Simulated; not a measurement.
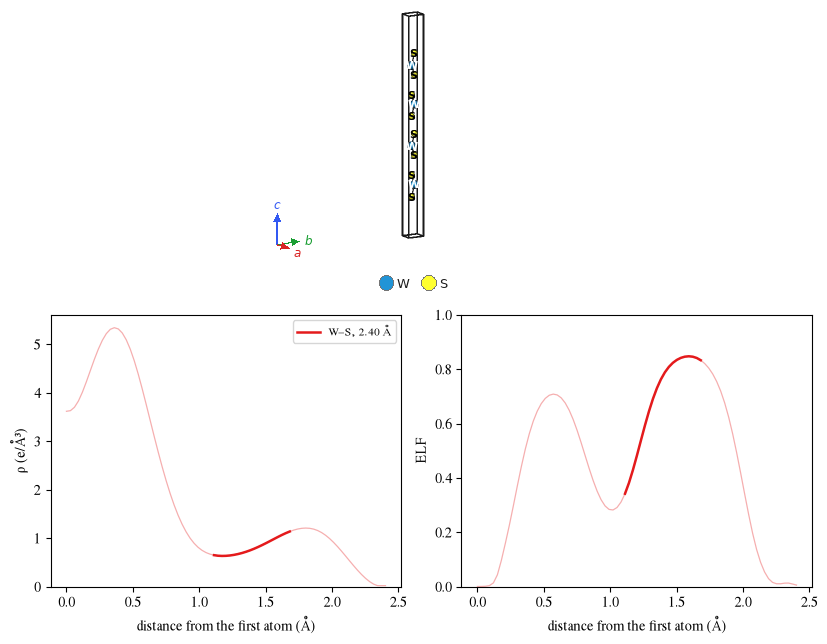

The picture shows: WS$_{2}$. Valence electron density and ELF along straight lines between neighbouring atoms. Thin, pale parts lie inside the atomic spheres. The structure is drawn too.

Space group P-3m1; a cell that goes back to a database of computed crystals (as listed there, or changed since), not necessarily the ambient phase.

Method: Kohn-Sham DFT of a periodic cell, revPBE with D3(BJ), built-in PAW.

Core electrons are frozen (PAW), and the valence fields are smoothed inside the atomic spheres.

**What can be read from the curves?**

W–S (2.40 Å): the density is about 0.63 e/Å³ at the midpoint; the ELF peaks at about 0.85 in the valence shell of S, 0.8 Å from its nucleus, and is about 0.50 at the midpoint.

Timing: the revPBE+D3(BJ) cell relaxation behind this (12 atoms in its input) took 69 s of wall time on 4 threads of Arm Neoverse N1, with a peak memory of 0.91 GiB. The host was shared, and the program was a development build.
